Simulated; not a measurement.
The structure in question:

```
CELL_PARAMETERS angstrom
3.15643 0.00000 0.00000
0.00000 3.15643 0.00000
0.00000 0.00000 3.15643
ATOMIC_POSITIONS crystal
Ti 0.50000 0.50000 0.50000
Al 0.00000 0.00000 0.00000
```

**What does this file describe?**

Chemical formula TiAl. Space group Pm-3m (No. 221), lattice primitive cubic. In terms of structure types, this is caesium chloride (CsCl, B2) type. One cell contains 1 Ti, 1 Al, 2 atoms in all. Around each Ti lie eight Al in a cubic arrangement at 2.73 Å. Around each Al lie eight Ti in a cubic arrangement at 2.73 Å. Some metal-metal contacts may not be counted. The bonds build a three-dimensional framework.

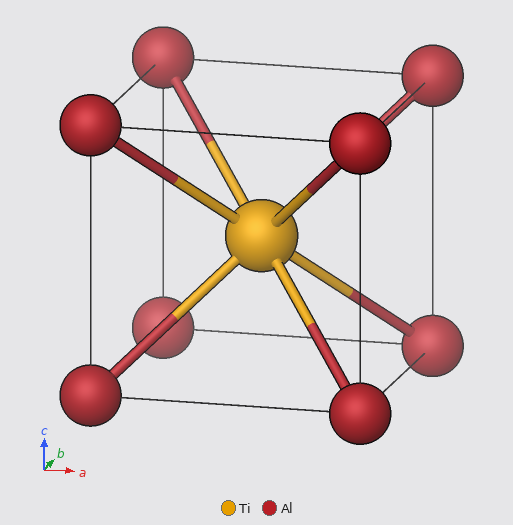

Ball-and-stick model, viewed slightly off an axis. One conventional unit cell is framed, with atoms on its boundary repeated. Colours: titanium orange, aluminium red.

Its origin is a structure listed in the Materials Project, with elements exchanged, so it need not be a known form of the compound. The final geometry of a relaxation with the program, DFT PBEsol, scalar-relativistic, plane waves, PAW is shown.

Cost: the PBEsol cell relaxation behind this (2 atoms in its input) took 14 s of wall time on one thread of Intel Xeon Platinum 8375C (Ice Lake), with a peak memory of 0.41 GiB. The host was shared, so the time is rough. The program was a development build.
